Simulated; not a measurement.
Sn16S15O: geometry relaxation (part 3 of 3)

The same run, continued: Sn16S15O (defect cell, 32 atoms in the cell); DFT PBE, scalar-relativistic, plane waves, PAW, no spin polarisation; cutoff 420 eV, 2×2×2 k-mesh, Gaussian smearing of 0.01 eV. The structure derives from a Materials Project entry. It belongs to a series of runs on one base structure; here: O on a S site (c), charge +0, atoms relaxed at the host's cell.

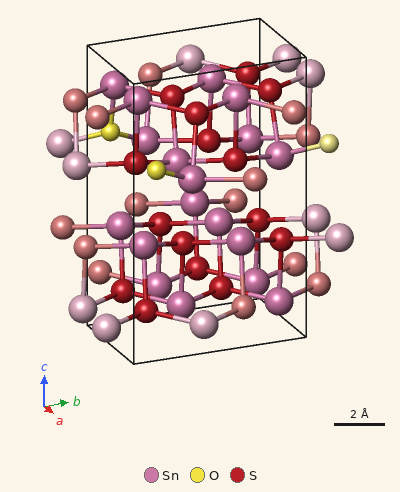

**Figure 1.** The geometry at step 4 of the log (ball-and-stick view of the cell of the calculation, seen slightly off an axis; neighbours outside the cell are drawn fainter).

Log, continued
```
  k-point 7: bands = ["-14.1124", "-13.9341", "-13.9231", "-13.9217", "-13.9199", "-13.9188", "-13.9159", "-13.9151", "-13.9123", "-13.9117", "-13.9112", "-13.9089", "-13.9069", "-13.9053", "-13.9035", "-13.9017", "-13.9003", "-13.8987", "-13.8974", "-13.8960", "-13.8942", "-13.8918", "-13.8890", "-13.8876", "-13.8864", "-13.8852", "-13.8831", "-13.8823", "-13.8821", "-13.8809", "-13.8795", "-13.8788", "-13.8775", "-13.8770", "-13.8766", "-13.8728", "-13.8702", "-13.8693", "-13.8681", "-13.8675",
      "-13.8664", "-13.8650", "-13.8644", "-13.8635", "-13.8609", "-13.8600", "-13.8595", "-13.8572", "-13.8552", "-13.8543", "-13.8520", "-13.8497", "-13.8483", "-13.8468", "-13.8444", "-13.8438", "-13.8427", "-13.8412", "-13.8400", "-13.8388", "-13.8378", "-13.8354", "-13.8351", "-13.8332", "-13.8313", "-13.8306", "-13.8291", "-13.8269", "-13.8254", "-13.8231", "-13.8199", "-13.8183", "-13.8170", "-13.8096", "-13.8082", "-13.8069", "-13.8067", "-13.8044", "-13.7778", "-13.7616",
      "-10.4683", "-5.7831", "-5.7526", "-5.7251", "-5.5463", "-5.2363", "-5.2157", "-5.2109", "-5.0475", "-4.8596", "-4.8380", "-4.8120", "-4.8008", "-4.7893", "-4.7691", "-4.7247", "-0.0790", "0.0780", "0.1137", "0.1242", "0.1892", "0.1959", "0.2130", "0.2608", "0.6849", "0.7479", "0.7687", "0.7895", "1.3699", "1.3826", "1.4277", "1.4988", "2.9629", "3.0336", "3.0585", "3.1286", "3.3529", "3.4548", "3.5531", "3.5943",
      "3.6900", "3.8955", "3.9536", "3.9743", "3.9896", "4.0483", "4.0819", "4.1387", "4.2474", "4.2678", "4.3130", "4.3666", "4.6540", "4.7440", "4.7675", "4.8444", "4.9238", "5.0198", "5.1072", "5.1216", "5.2220", "5.3309", "5.3606", "5.4010", "5.4606", "5.5352", "5.6245", "5.7114", "6.0213", "6.2217", "6.2863", "6.3193", "6.3474", "6.3685", "6.4296", "6.5190", "6.5966", "6.7048", "6.7430", "6.8147",
      "9.1377", "9.2698", "9.2900", "9.3320", "9.4176", "9.4455", "9.4469", "9.5852", "9.6954", "9.8337", "9.8830", "9.9553", "9.9641", "9.9808", "10.0568", "10.1179", "10.3895", "10.4150", "10.4968", "10.4975", "10.5489", "10.5985", "10.6674", "10.7348", "10.8036", "10.8612", "10.9826", "11.0405", "11.2439", "11.2732", "11.3416", "11.4402"]
--- Relaxed structure (6 steps of the walk, 6 accepted, 0 SCFs on fresh bases) ---
  F+E_penalty+E_count = -110498.98578237 eV   max|allowed force component| = 2.145e-2 eV/Å
  atoms:
    - { symbol: Sn, position: [0.25376323058773004, 0.12542096407915065, 0.37441397348100597] }
    - { symbol: Sn, position: [0.7499554656038675, 0.12537334311220708, 0.37646306227442533] }
    - { symbol: Sn, position: [0.49934291222348337, 0.6256381119694231, 0.37853994900735355] }
    - { symbol: Sn, position: [0.9991663436618083, 0.6251984884689213, 0.37854741351004106] }
    - { symbol: Sn, position: [0.5134916201615262, 0.3816227349343283, 0.6173032214633295] }
    - { symbol: Sn, position: [0.0020772279944208383, 0.3437677354897592, 0.6302091566320903] }
    - { symbol: Sn, position: [0.7834162738413286, 0.9066281449143175, 0.6302162930738933] }
    - { symbol: Sn, position: [0.2574294344194341, 0.869110478795397, 0.6172502990844636] }
    - { symbol: Sn, position: [0.6238849819107359, 0.3765962428616028, 0.12200514274181469] }
    - { symbol: Sn, position: [0.12443908993830519, 0.3749838134883784, 0.12192337428479778] }
    - { symbol: Sn, position: [0.8748679660918923, 0.8757834894509721, 0.1219360811985222] }
    - { symbol: Sn, position: [0.37270564687206176, 0.8742010696916489, 0.12195481267375322] }
    - { symbol: Sn, position: [0.10858300581309413, 0.12526819847651724, 0.8641455596015719] }
    - { symbol: Sn, position: [0.6229566795559658, 0.1252687365065402, 0.8782082531146187] }
    - { symbol: Sn, position: [0.37471517522838416, 0.6225626302360115, 0.8741447170584106] }
    - { symbol: Sn, position: [0.877638294075217, 0.6280587105391989, 0.8741386374766826] }
    - { symbol: O, position: [0.026899793713885567, 0.1252274768264392, 0.6842040863921642] }
    - { symbol: S, position: [0.5788482983891237, 0.12539606879325646, 0.6495929000186863] }
    - { symbol: S, position: [0.32361829704341866, 0.6205845948992962, 0.6476486778940976] }
    - { symbol: S, position: [0.8282637889705499, 0.630049245075937, 0.6476636275584482] }
    - { symbol: S, position: [0.6763301004695956, 0.3744993087926072, 0.34963177771087145] }
    - { symbol: S, position: [0.17922571803202317, 0.3744059110038509, 0.3498536499554124] }
    - { symbol: S, position: [0.9302423104337174, 0.8764048081466986, 0.34988473119264024] }
    - { symbol: S, position: [0.42715363136733236, 0.876284473911751, 0.34960253473076375] }
    - { symbol: S, position: [0.43847442324971786, 0.37038324558089897, 0.8414063883817037] }
    - { symbol: S, position: [0.9465954954534019, 0.37628638430729344, 0.8533777778399431] }
    - { symbol: S, position: [0.6955327288287929, 0.8743044959403012, 0.8534102800025817] }
    - { symbol: S, position: [0.19351747006799128, 0.8802404214236654, 0.8413664287611258] }
    - { symbol: S, position: [0.30282757200401234, 0.12538487282351593, 0.14929575410016763] }
    - { symbol: S, position: [0.8020508822457357, 0.12537782457807975, 0.1493604591529697] }
    - { symbol: S, position: [0.5523769149932503, 0.6259811203343716, 0.15076028796911906] }
    - { symbol: S, position: [0.05181235105819798, 0.6248239721476642, 0.15073479426253086] }
```

Trajectory as extended XYZ (Å, eV, eV/Å), 6 frames, from step=1 to step=6
```
32
Lattice="0.0000 0.0000 8.9131 0.0000 8.0445 -4.4566 -11.4474 0.0000 0.0000" Properties=species:S:1:pos:R:3:forces:R:3 step=1 energy=-110497.70212
Sn   -4.3326    1.0056    1.6467   -0.1408   0.0008  -0.1055
Sn   -4.3326    1.0056    6.1032   -0.0185   0.0076   0.0581
Sn   -4.3326    5.0278    1.6467    0.0266  -0.0095  -0.0117
Sn   -4.3326    5.0278    6.1032    0.0080   0.0037  -0.0102
Sn   -7.1149    3.0167    2.8099   -0.0375  -0.1325  -0.2053
Sn   -7.1851    2.9952   -1.6309    0.3137  -1.0972   0.9625
Sn   -7.2045    7.0448    2.7859    0.4163   0.8352   0.7970
Sn   -7.1149    7.0389   -1.6467   -0.0723   0.1021  -0.1553
Sn   -1.3912    3.0167    3.8750   -0.0621  -0.0244  -0.0244
Sn   -1.3912    3.0167   -0.5816   -0.1250  -0.0072   0.0095
Sn   -1.3912    7.0389    3.8750   -0.1306   0.0109   0.0290
Sn   -1.3912    7.0389   -0.5816   -0.0596   0.0243  -0.0353
Sn   -9.9585    1.0286    0.4797    1.4397  -0.0020   0.1766
Sn  -10.0563    1.0056    5.0382    0.0490   0.0208  -0.1466
Sn  -10.0563    5.0278    0.5816    0.0446  -0.0903  -0.0108
Sn  -10.0563    5.0278    5.0382    0.0627   0.0866   0.0279
O    -7.3713    1.0877    0.0919   -1.4092   0.0956  -1.2006
S    -7.4425    1.0056    4.5573   -0.0522  -0.0224   0.0449
S    -7.4425    5.0278    0.1008   -0.0356   0.0999   0.0733
S    -7.4425    5.0278    4.5573   -0.0493   0.0190  -0.0267
S    -4.0049    3.0167    4.3558    0.0352   0.0160  -0.0282
S    -4.0049    3.0167   -0.1008    0.1039   0.0261   0.0024
S    -4.0049    7.0389    4.3558    0.0941  -0.0136  -0.0067
S    -4.0049    7.0389   -0.1008    0.0301  -0.0179  -0.0300
S    -9.7286    3.0167    2.3290    0.0159  -0.0608  -0.1472
S    -9.7286    3.0167    6.7856   -0.2512  -0.0135   0.0550
S    -9.7286    7.0389    2.3290   -0.3105   0.0298   0.0642
S    -9.7286    7.0389   -2.1275    0.0490   0.1145  -0.1893
S    -1.7188    1.0056    2.1275    0.0348  -0.0020   0.0027
S    -1.7188    1.0056    6.5841    0.0327   0.0042   0.0026
S    -1.7188    5.0278    2.1275   -0.0081   0.0116   0.0102
S    -1.7188    5.0278   -2.3290    0.0062  -0.0151   0.0179
32
Lattice="0.0000 0.0000 8.9131 0.0000 8.0445 -4.4566 -11.4474 0.0000 0.0000" Properties=species:S:1:pos:R:3:forces:R:3 step=2 energy=-110498.53338
Sn   -4.3460    1.0058    1.6350    0.1507  -0.0052   0.0208
Sn   -4.3335    1.0063    6.1086    0.0726   0.0061  -0.0218
Sn   -4.3299    5.0274    1.6455    0.0209   0.0211   0.0024
Sn   -4.3314    5.0279    6.1021    0.0018  -0.0206   0.0096
Sn   -7.1179    3.0027    2.7886   -0.0590   0.1187   0.0879
Sn   -7.1666    2.8882   -1.5333   -0.0015  -0.7343   0.6058
Sn   -7.1783    7.1390    2.8744    0.0357   0.5926   0.5321
Sn   -7.1206    7.0498   -1.6630   -0.0599  -0.1254   0.0943
Sn   -1.3967    3.0142    3.8719   -0.0269  -0.0276  -0.0102
Sn   -1.4012    3.0158   -0.5806    0.0829  -0.0364   0.0314
Sn   -1.4021    7.0403    3.8778    0.0712   0.0364   0.0415
Sn   -1.3965    7.0414   -0.5857   -0.0280   0.0284  -0.0156
Sn   -9.8118    1.0281    0.4947    0.7949   0.0003  -0.2944
Sn  -10.0532    1.0077    5.0243   -0.0024   0.0090   0.0319
Sn  -10.0524    5.0219    0.5817    0.0664   0.0393  -0.0027
Sn  -10.0504    5.0343    5.0418    0.0596  -0.0327   0.0077
O    -7.5217    1.0838   -0.0373   -0.9688  -0.0006  -0.7929
S    -7.4461    1.0036    4.5595    0.0144  -0.0037  -0.0183
S    -7.4436    5.0349    0.1047    0.0258   0.0624  -0.0030
S    -7.4451    5.0300    4.5503    0.0405  -0.0076  -0.0866
S    -4.0030    3.0176    4.3536   -0.0206  -0.0184  -0.0166
S    -3.9975    3.0199   -0.1008   -0.0671  -0.0060   0.0031
S    -3.9989    7.0369    4.3549   -0.0699   0.0164  -0.0019
S    -4.0034    7.0380   -0.1030   -0.0179   0.0154  -0.0160
S    -9.7246    3.0120    2.3164    0.1346  -0.0106  -0.0135
S    -9.7399    3.0109    6.7969   -0.0654   0.0250  -0.0393
S    -9.7415    7.0465    2.3411   -0.0737   0.0077  -0.0291
S    -9.7221    7.0501   -2.1449    0.1482   0.0475  -0.0388
S    -1.7197    1.0055    2.1253   -0.1425  -0.0016  -0.0129
S    -1.7162    1.0059    6.5841   -0.0475   0.0029  -0.0229
S    -1.7194    5.0293    2.1288   -0.0376  -0.0004  -0.0157
S    -1.7185    5.0261   -2.3275   -0.0316   0.0023  -0.0165
32
Lattice="0.0000 0.0000 8.9131 0.0000 8.0445 -4.4566 -11.4474 0.0000 0.0000" Properties=species:S:1:pos:R:3:forces:R:3 step=3 energy=-110498.88290
Sn   -4.3273    1.0050    1.6428    0.1386  -0.0028   0.0806
Sn   -4.3244    1.0073    6.1017    0.0353   0.0030  -0.0099
Sn   -4.3302    5.0321    1.6434    0.0007   0.0047   0.0203
Sn   -4.3351    5.0236    6.1011   -0.0006  -0.0026   0.0239
Sn   -7.1135    3.0292    2.8140   -0.0070   0.1557   0.1408
Sn   -7.1808    2.7785   -1.4502    0.1013   0.0653  -0.0854
Sn   -7.1854    7.2414    2.9600    0.0309   0.1093   0.0636
Sn   -7.1152    7.0226   -1.6361    0.0014  -0.1491   0.1305
Sn   -1.4048    3.0113    3.8705    0.0006   0.0188   0.0020
Sn   -1.3927    3.0090   -0.5742    0.0689  -0.0065   0.0110
Sn   -1.3955    7.0476    3.8859    0.0613   0.0063   0.0135
Sn   -1.4043    7.0444   -0.5879    0.0013  -0.0178   0.0022
Sn   -9.7299    1.0272    0.4311   -0.5401  -0.0320   0.0031
Sn  -10.0524    1.0105    5.0278   -0.0303   0.0019  -0.0123
Sn  -10.0356    5.0251    0.5788    0.0690   0.0308   0.0149
Sn  -10.0336    5.0361    5.0372    0.0503  -0.0119   0.0149
O    -7.6729    1.0624   -0.1584    0.0204  -0.2237  -0.2429
S    -7.4443    1.0031    4.5611    0.0088   0.0100   0.0412
S    -7.4312    5.0177    0.1172    0.0036   0.0250  -0.0004
S    -7.4319    5.0539    4.5519    0.0247  -0.0291  -0.0345
S    -4.0093    3.0161    4.3461   -0.0180  -0.0286  -0.0147
S    -3.9983    3.0176   -0.0983   -0.0596  -0.0042   0.0077
S    -4.0011    7.0400    4.3566   -0.0622   0.0068   0.0099
S    -4.0090    7.0400   -0.1105   -0.0124   0.0275  -0.0150
S    -9.6963    3.0002    2.2936    0.1151   0.0258  -0.0107
S    -9.7544    3.0148    6.7935    0.0200   0.0225  -0.0176
S    -9.7558    7.0511    2.3418    0.0205  -0.0016  -0.0169
S    -9.6905    7.0662   -2.1692    0.1097  -0.0095  -0.0275
S    -1.7275    1.0053    2.1272   -0.1132   0.0005  -0.0452
S    -1.7168    1.0063    6.5821   -0.0215   0.0010  -0.0195
S    -1.7252    5.0332    2.1310   -0.0049  -0.0038  -0.0106
S    -1.7247    5.0227   -2.3257   -0.0125   0.0082  -0.0167
32
Lattice="0.0000 0.0000 8.9131 0.0000 8.0445 -4.4566 -11.4474 0.0000 0.0000" Properties=species:S:1:pos:R:3:forces:R:3 step=4 energy=-110498.95449
Sn   -4.3321    1.0109    1.6758    0.0828   0.0003   0.0376
Sn   -4.3221    1.0116    6.1022    0.0213  -0.0063   0.0216
Sn   -4.3274    5.0520    1.6471   -0.0332  -0.0307   0.0241
Sn   -4.3358    5.0146    6.1039   -0.0250   0.0325   0.0266
Sn   -7.0721    3.0672    2.8820    0.0838   0.0715  -0.0026
Sn   -7.1905    2.7262   -1.4663   -0.0728   0.0333  -0.0187
Sn   -7.1901    7.2697    2.9298   -0.1137   0.1012   0.1027
Sn   -7.0782    6.9923   -1.5736    0.0884  -0.0819   0.0003
Sn   -1.4039    3.0257    3.8670   -0.0185   0.0139   0.0004
Sn   -1.4017    3.0184   -0.5673    0.0191  -0.0247  -0.0019
Sn   -1.4127    7.0509    3.8989    0.0184   0.0207  -0.0066
Sn   -1.4004    7.0377   -0.5925   -0.0147  -0.0100   0.0079
Sn   -9.8660    1.0146    0.4712   -0.1772  -0.0519  -0.0502
Sn  -10.0437    1.0145    4.9976    0.0186  -0.0027   0.0396
Sn   -9.9956    4.9964    0.5533    0.0396   0.0440   0.0125
Sn  -10.0013    5.0672    5.0071    0.0489  -0.0250   0.0156
O    -7.8397    0.9981   -0.2480    0.2191  -0.0465  -0.1654
S    -7.4182    1.0070    4.5974   -0.0725   0.0109   0.0310
S    -7.3883    4.9647    0.1321   -0.0587   0.0658  -0.0178
S    -7.3924    5.1066    4.5660   -0.0519  -0.0896  -0.0054
S    -4.0145    3.0097    4.3377    0.0316   0.0103  -0.0028
S    -4.0120    3.0214   -0.0779    0.0053  -0.0033  -0.0048
S    -4.0250    7.0495    4.3757    0.0227  -0.0096   0.0017
S    -4.0104    7.0551   -0.1189    0.0273  -0.0057  -0.0029
S    -9.6331    3.0032    2.2989   -0.0500  -0.0533  -0.0083
S    -9.7403    3.0532    6.7395    0.0118  -0.0912   0.0359
S    -9.7457    7.0187    2.2888   -0.0194   0.0582  -0.0033
S    -9.6373    7.0551   -2.1581   -0.0566   0.0696  -0.0204
S    -1.7442    1.0089    2.1311   -0.0092   0.0063  -0.0266
S    -1.7247    1.0110    6.5930    0.0363   0.0019  -0.0187
S    -1.7241    5.0499    2.1277    0.0049  -0.0307   0.0021
S    -1.7262    5.0196   -2.3355   -0.0063   0.0226  -0.0033
32
Lattice="0.0000 0.0000 8.9131 0.0000 8.0445 -4.4566 -11.4474 0.0000 0.0000" Properties=species:S:1:pos:R:3:forces:R:3 step=5 energy=-110498.98271
Sn   -4.2883    1.0100    1.7101   -0.0041   0.0013  -0.0109
Sn   -4.3215    1.0102    6.1179    0.0144  -0.0014  -0.0034
Sn   -4.3347    5.0364    1.6636    0.0000  -0.0030  -0.0093
Sn   -4.3361    5.0287    6.1204    0.0032  -0.0001  -0.0095
Sn   -7.0660    3.0636    2.8626    0.0027   0.0147   0.0447
Sn   -7.2053    2.7708   -1.5013    0.0051  -0.0259  -0.0338
Sn   -7.2071    7.2789    2.9478    0.0060   0.0368  -0.0269
Sn   -7.0656    6.9981   -1.5865    0.0070  -0.0176   0.0409
Sn   -1.4005    3.0309    3.8803    0.0097  -0.0036  -0.0005
Sn   -1.4011    3.0151   -0.5677   -0.0011  -0.0030   0.0177
Sn   -1.4039    7.0494    3.8902    0.0026   0.0029   0.0142
Sn   -1.3991    7.0338   -0.5761    0.0065   0.0028  -0.0005
Sn   -9.8824    1.0045    0.4106   -0.0517   0.0002  -0.0288
Sn  -10.0478    1.0089    5.0037    0.0023   0.0007   0.0108
Sn  -10.0032    5.0108    0.5664    0.0070   0.0032   0.0037
Sn  -10.0034    5.0480    5.0268    0.0094  -0.0058   0.0004
O    -7.8286    1.0028   -0.3221    0.0413   0.0021   0.0488
S    -7.4311    1.0109    4.6018   -0.0087  -0.0045  -0.0203
S    -7.4079    5.0011    0.1230   -0.0112   0.0152  -0.0085
S    -7.4087    5.0575    4.5732   -0.0136  -0.0113   0.0002
S    -4.0056    3.0147    4.3516   -0.0041   0.0038   0.0137
S    -4.0119    3.0116   -0.0663    0.0166   0.0065  -0.0042
S    -4.0146    7.0539    4.3902    0.0193  -0.0107  -0.0052
S    -4.0051    7.0497   -0.1049   -0.0030  -0.0020   0.0131
S    -9.6303    2.9781    2.2543   -0.0078   0.0049   0.0065
S    -9.7598    3.0290    6.7729   -0.0312   0.0054  -0.0330
S    -9.7621    7.0309    2.3124   -0.0324  -0.0073  -0.0304
S    -9.6297    7.0781   -2.1978   -0.0080  -0.0006   0.0059
S    -1.7143    1.0099    2.1368    0.0241  -0.0008   0.0098
S    -1.7211    1.0105    6.5853    0.0135  -0.0030  -0.0007
S    -1.7267    5.0384    2.1314   -0.0052  -0.0004  -0.0007
S    -1.7265    5.0268   -2.3249   -0.0086   0.0002  -0.0039
32
Lattice="0.0000 0.0000 8.9131 0.0000 8.0445 -4.4566 -11.4474 0.0000 0.0000" Properties=species:S:1:pos:R:3:forces:R:3 step=6 energy=-110498.98578
Sn   -4.2861    1.0090    1.7029    0.0089  -0.0006  -0.0013
Sn   -4.3095    1.0086    6.1257    0.0099   0.0000   0.0020
Sn   -4.3333    5.0330    1.6625    0.0009   0.0014  -0.0003
Sn   -4.3334    5.0294    6.1195    0.0014  -0.0022  -0.0006
Sn   -7.0665    3.0700    2.8761    0.0057   0.0073   0.0049
Sn   -7.2143    2.7654   -1.5135    0.0033   0.0021  -0.0155
Sn   -7.2144    7.2934    2.9422    0.0023   0.0004  -0.0146
Sn   -7.0659    6.9916   -1.5787    0.0058  -0.0079   0.0028
Sn   -1.3966    3.0295    3.8824    0.0051   0.0006   0.0013
Sn   -1.3957    3.0166   -0.5620    0.0016  -0.0045   0.0004
Sn   -1.3959    7.0453    3.8948    0.0012   0.0043   0.0000
Sn   -1.3961    7.0325   -0.5740    0.0039  -0.0010   0.0005
Sn   -9.8923    1.0077    0.4095   -0.0091   0.0000   0.0002
Sn  -10.0532    1.0077    4.9942   -0.0115   0.0014  -0.0038
Sn  -10.0067    5.0082    0.5654    0.0035   0.0003   0.0047
Sn  -10.0067    5.0524    5.0235    0.0028  -0.0005   0.0022
O    -7.8324    1.0074   -0.3183    0.0106  -0.0003   0.0215
S    -7.4362    1.0088    4.6005   -0.0027  -0.0002   0.0073
S    -7.4139    4.9923    0.1188   -0.0022   0.0121   0.0005
S    -7.4141    5.0684    4.5746   -0.0022  -0.0122   0.0014
S    -4.0024    3.0127    4.3592   -0.0022   0.0007  -0.0001
S    -4.0049    3.0119   -0.0711    0.0024  -0.0005   0.0020
S    -4.0053    7.0503    4.3856    0.0031   0.0002   0.0020
S    -4.0021    7.0493   -0.0979   -0.0025  -0.0005   0.0013
S    -9.6320    2.9796    2.2575   -0.0077   0.0009  -0.0027
S    -9.7690    3.0270    6.7602   -0.0113   0.0086  -0.0065
S    -9.7694    7.0334    2.3030   -0.0108  -0.0092  -0.0065
S    -9.6315    7.0811   -2.1980   -0.0075  -0.0006  -0.0022
S    -1.7091    1.0087    2.1404   -0.0014   0.0002  -0.0029
S    -1.7098    1.0086    6.5900    0.0024  -0.0001   0.0014
S    -1.7258    5.0357    2.1337   -0.0017  -0.0019   0.0005
S    -1.7255    5.0264   -2.3228   -0.0022   0.0018   0.0003
```

Results in brief

| quantity | value |
| --- | --- |
| outcome | converged |
| electrons treated | 320 |
| free energy | −110498.9858 eV |
| Fermi energy | 7.843 eV |
| gap on the k-point mesh | 1.25 eV |
| final volume | 820.80 Å³ |
| largest force (length of the vector) at the end | 0.024 eV/Å |
| hardware | 4 threads of Oxide Virtual Turin-like (Zen 5), 32 GiB of memory available, shared host |
| wall time | 2.1 min (CPU time 7.4 min) |
| peak memory | 3.7 GiB |
